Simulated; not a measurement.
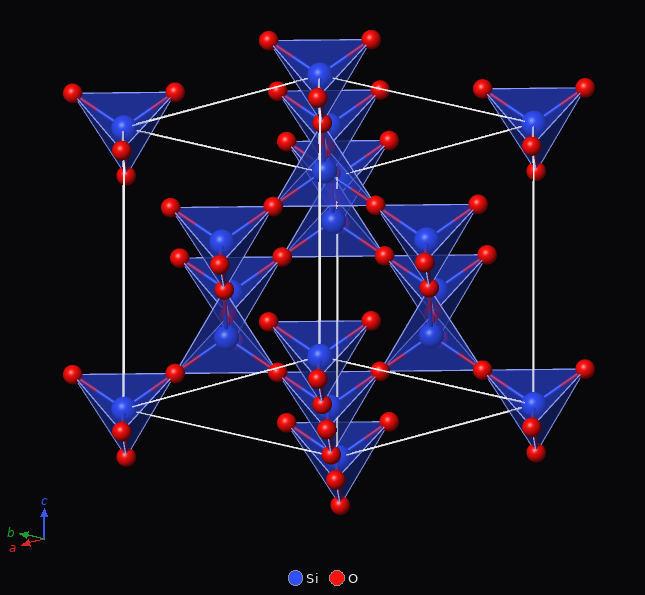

Crystal structure, polyhedral style, seen from a general direction. The frame is the conventional unit cell; atoms at its boundary are shown with their periodic copies. Some neighbours outside the box are added.

SiO2, space group Fd-3m (No. 227), a = 7.46 Å, b = 7.46 Å, c = 7.46 Å, α = 90.00°, β = 90.00°, γ = 90.00°.

Electronic-structure method: DFT r2SCAN, scalar-relativistic, plane waves, PAW. Parameters: plane waves up to 500 eV, k-points about 0.24 Å⁻¹ apart, Gaussian smearing of 0.02 eV, no spin polarisation.

**What is the band gap, if any?**

An insulator at this level, with a gap of 5.98 eV on the k-mesh (the true edges may lie between mesh points, so the gap can be somewhat smaller).

The structure was taken from a structure as deposited in the Crystallography Open Database. Earlier steps of the study may have refined or changed the cell and positions. An electronic-structure calculation with the program was run on it.

The run behind this (6 atoms in its input, 2 SCF iterations) took 8.4 s of wall time on one thread of Arm Neoverse V1. The command was `dft run input.yaml --threads 1 --pin off --max-ram 2560MiB --backend cpu --events-out ev --progress --plain --runs-dir out`. The host was shared with other jobs. The program was a development build.
